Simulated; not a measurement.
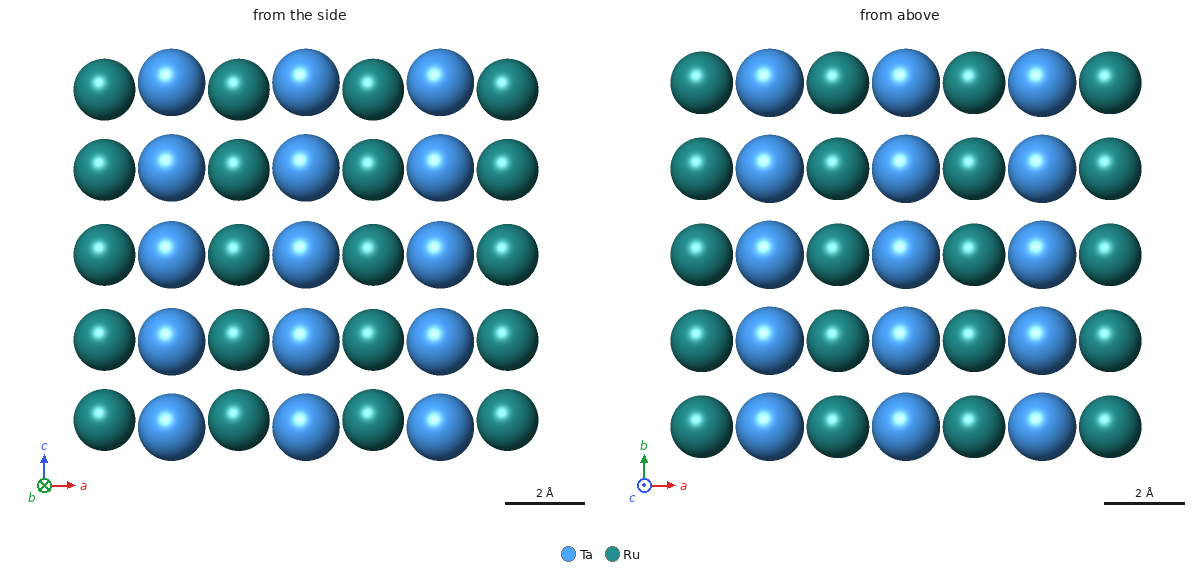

A spheres-only picture of a periodic slab, seen from the side and from above. The surface normal points up in side views; the vacuum is left out. 3×2 cells are drawn in the plane, with atoms at the edges repeated.

The cell holds 5 Ta, 5 Ru. The slab was cut from bulk TaRu (P4/mmm).

### Are the two faces alike, and what ends them?

The top face ends in Ru and Ta, the bottom face in Ru and Ta. The two faces are alike.

### How thick is it?

About 9 Å from the lowest to the highest atom.

### Write the layer sequence, upper face first.

Five planes: TaRu / TaRu / TaRu / TaRu / TaRu.

### Along which plane was the crystal cut?

(1 1 0).

Setup: DFT PBE, scalar-relativistic, plane waves, PAW; an energy cutoff of 420 eV, Brillouin-zone sampling on a 10×8×1 mesh, Gaussian smearing of 0.1 eV, no spin polarisation.

### Give the work function of each face.

4.55 eV on both faces.

It goes back to a structure based on an entry of the Crystallography Open Database, from which, or from its relaxed cell, a slab was cut. The atoms were relaxed in a fixed cell with DFT PBE, scalar-relativistic, plane waves, PAW.

Run time: the PBE relaxation behind this (10 atoms in its input) needed 95 s of wall time on 4 threads of Intel Xeon at 2.6 GHz (Ice Lake), with a peak memory of 1.4 GiB. Command: `dft run input.yaml --threads 4 --pin off --max-ram 9216MiB --backend cpu --events-out ev --progress --plain --runs-dir out`. The host was shared, so the time is rough. The program was a development build.
